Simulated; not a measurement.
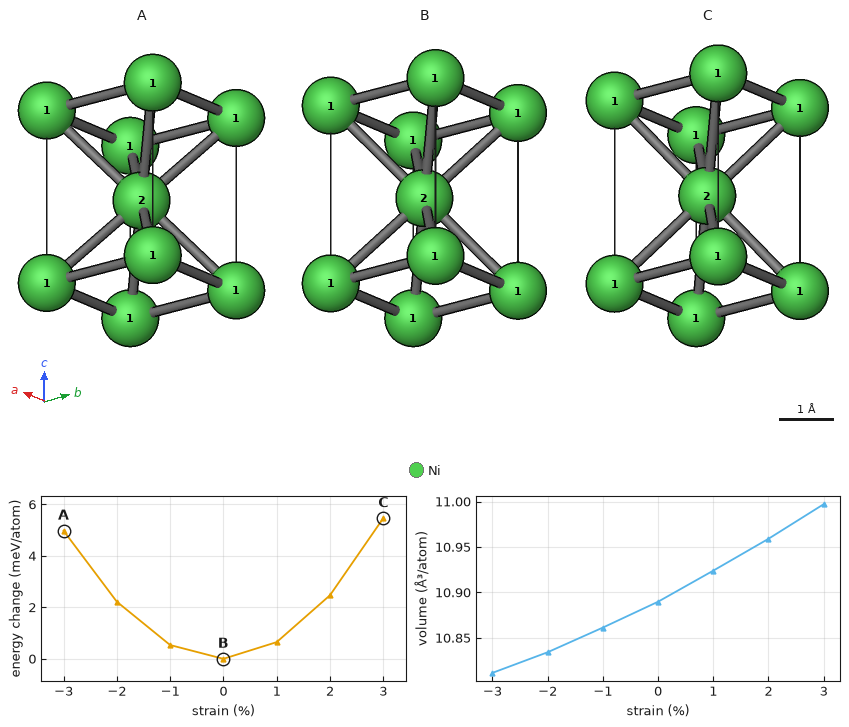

Members of a series of calculations on crystalline Ni (set up in Fm-3m), marked on the first curve. The picture is a ball-and-stick view of the cell of the calculation, seen from a free direction.

These are results of an electronic-structure code, DFT PBE, scalar-relativistic, plane waves, PAW, not measurements. Settings: plane-wave cutoff 420 eV; k-point mesh 20 × 20 × 14; occupations gaussian; smearing width 0.1 eV; collinear spin.

> Which kind of strain is it, and how does the structure respond?

Uniaxial strain along c; a, b and atoms relaxed. A (strain −3.0 %): energy change 5.0 meV/atom, volume 10.81 Å³ per atom. B (strain 0.0 %): energy change 0.0 meV/atom, volume 10.89 Å³ per atom. C (strain 3.0 %): energy change 5.5 meV/atom, volume 11.00 Å³ per atom. The rest compares A with C. The drawn cell changes as follows: a = b 2.517 → 2.464 Å (−2.1 %), c 3.413 → 3.624 Å (+6.2 %); the volume changes by +1.7 %. Some distances before and after: Ni–Ni 2.517 → 2.464 Å, Ni–Ni 2.466 → 2.514 Å.

Wall times with 2 atoms in the input, where recorded: PBE single point, 33 s; PBE cell relaxation (6 runs), 1.8 to 2.3 min each. They ran on one thread of Intel Xeon Platinum 8375C (Ice Lake). This isn't a like-for-like benchmark. The hosts were shared, and the program was a development build.
